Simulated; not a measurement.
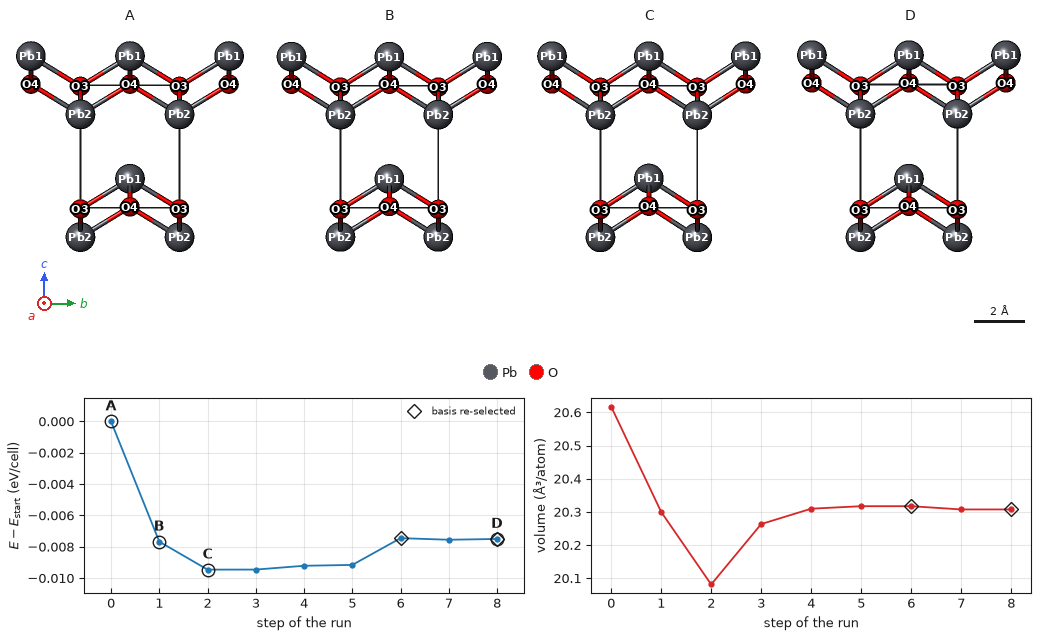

Frames of a relaxation of a crystal of PbO (set up in Pmmn), marked on the history of the run. Style: ball-and-stick. Shown: the cell of the calculation, along the a axis.

Case: uniaxial strain along a of +3.0 %; b, c and atoms relaxed.

Level of theory: DFT PBE+D3(BJ), scalar-relativistic, plane waves, PAW. Settings: plane-wave cutoff 420 eV; k-point mesh 8 × 8 × 6; occupations gaussian; smearing width 0.02 eV; no spin polarisation; cell relaxed at fixed a, angles; force threshold 0.008 eV/Å; at most 40 steps.

Question: What happens along the run?

Answer: The largest moves relative to the cell, 0.021 Å, are those of O3 and O4. O4 goes along +c. Largest moves by element: O 0.021 Å, Pb 0.001 Å. Cell: a unchanged at 4.155 Å, b 4.004 → 3.920 Å (−2.1 %), c 4.958 → 4.987 Å (+0.6 %). Volume −1.5 %. Near-neighbour distances that change, for instance: Pb1–O3 2.345 → 2.324 Å, Pb1–O4 2.367 → 2.360 Å. Bond angles that change, for instance: Pb2–O4–Pb2 117.2° → 115.0°, O3–Pb1–O3 117.2° → 115.0°. The space group stays Pmmn (No. 59). After 6 accepted moves (8 points after the start) the energy has fallen by 7.5 meV per cell of the calculation. The largest force component goes from 0.12 to 0.00067 eV/Å. Pressure: −1.29 GPa at the start and −0.03 GPa at the end. At 2 points the geometry stayed and the basis and grid were re-selected for the new cell (energy shift of 1.7 meV per cell of the calculation at most each time). Energy changes below include the shifts from bases selected anew. From step 0 to 1: volume −1.5 %, energy −7.7 meV per cell of the calculation. From step 1 to 2: Pb atoms move most (0.02 Å), volume −1.1 %, energy −1.8 meV per cell of the calculation. From step 2 to 8: Pb atoms move most (0.02 Å), volume +1.1 %, energy +2.0 meV per cell of the calculation.

```tsv
step	E − E(0), meV/atom	largest force component, eV/Å	pressure, GPa	volume, Å³/atom	note
0	0.00	0.1249	-1.29	20.617	
1	-1.92	0.1055	0.09	20.300	
2	-2.36	0.0932	0.00	20.082	
3	-2.36	0.0046	-0.05	20.264	
4	-2.30	0.0004	-0.05	20.310	
5	-2.29	0.0004	-0.05	20.317	
6	-1.86	0.0003	-0.09	20.317	same geometry, new basis
7	-1.89	0.0007	-0.03	20.308	
8	-1.87	0.0007	-0.03	20.308	same geometry, new basis
```

The PBE+D3(BJ) cell relaxation behind this (4 atoms in its input) took 59 s of wall time on one thread of Intel Xeon 6975P-C (Granite Rapids), with a peak memory of 0.52 GiB. The command was `dft run input.yaml --threads 1 --pin off --max-ram 2560MiB --backend cpu --events-out ev --progress --plain --runs-dir out`. The host was shared, so the time is rough. The program was a development build.
